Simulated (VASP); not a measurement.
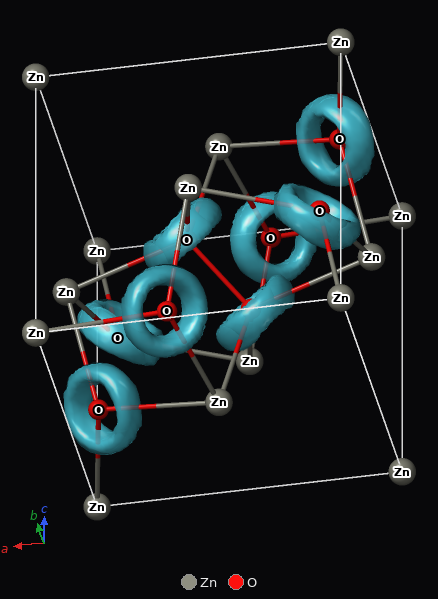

Figure 1: ZnO₂. Isosurface of the electron localisation function at 0.85 (cyan), seen at an oblique angle. Only the valence region is drawn (cores and ρ < 0.01 e/Å³ removed). Sticks mark near contacts.

Space group Pa-3; a structure from a database of computed crystals, not necessarily the ambient phase.

Method: VASP 6.6.1, Kohn-Sham DFT of a periodic cell, PBE, VASP PAW PBE potentials, recommended.

In a PAW calculation such maps are meaningful between the atoms, not at the nuclei.

Q: Describe the localisation domains.

A: The ELF exceeds this value in eight regions wrapped around O (the valence shell of each), counted in one cell of 12 atoms. Any copies at cell faces, edges or corners count once. Profiles from the grid: O–O (1.50 Å): the ELF peaks at about 0.70 between the atoms. Zn–O (2.14 Å): the ELF peaks at about 0.90 in the valence shell of O, 0.6 Å from its nucleus, and is about 0.20 at the midpoint: no localised pair shows between them.

Q: Does the calculation make it a metal, or give it a gap?

A: It is gapped, with a Kohn–Sham gap of 2.1 eV on the k-point mesh, an upper bound to the gap of this method.

Run time: the PBE single point behind this (12 atoms in its input) took 6 min of wall time on one MPI rank of AMD EPYC 7571. Launch command: `mpirun -np 1 vasp_std > vasp.out`. The host was shared, so the time is rough.
